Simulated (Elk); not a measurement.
The structure in question:

```
Ba
1.0
     5.01300    0.00000    0.00000
     0.00000    5.01300    0.00000
     0.00000    0.00000    5.01300
Ba
2
Direct
  0.00000 0.00000 0.00000
  0.50000 0.50000 0.50000
```

Question: What would you see if this were drawn?

Answer: The element is barium. Its lattice is body-centred cubic, its space group Im-3m (No. 229). This arrangement goes by the name body-centred cubic (W type). The cell holds two atoms. The Ba atoms are each bonded to eight Ba in a cubic arrangement at 4.34 Å. The bonds build a three-dimensional framework.

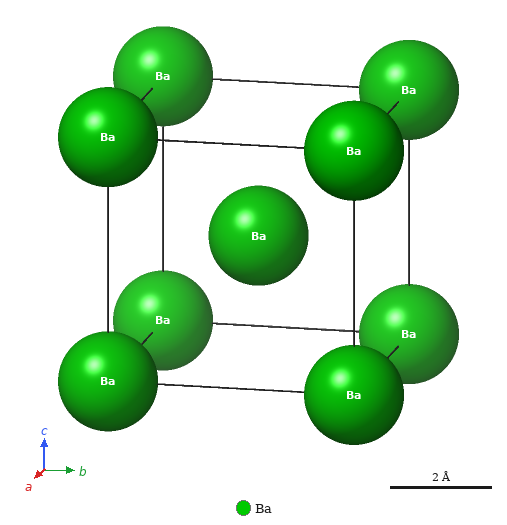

An orthographic spheres-only view of the structure, slightly off an axis. The conventional unit cell is drawn as a box.

Provenance: a measured structure from the Crystallography Open Database. Earlier steps of the study may have refined or changed the cell and positions. It was run through Elk as a DFT input.

Run time: the Elk run behind this needed 19 s of wall time on one thread of Arm Neoverse N1. Launch command: `OMP_NUM_THREADS=1 elk`. The host was shared with other jobs, which can slow a run.
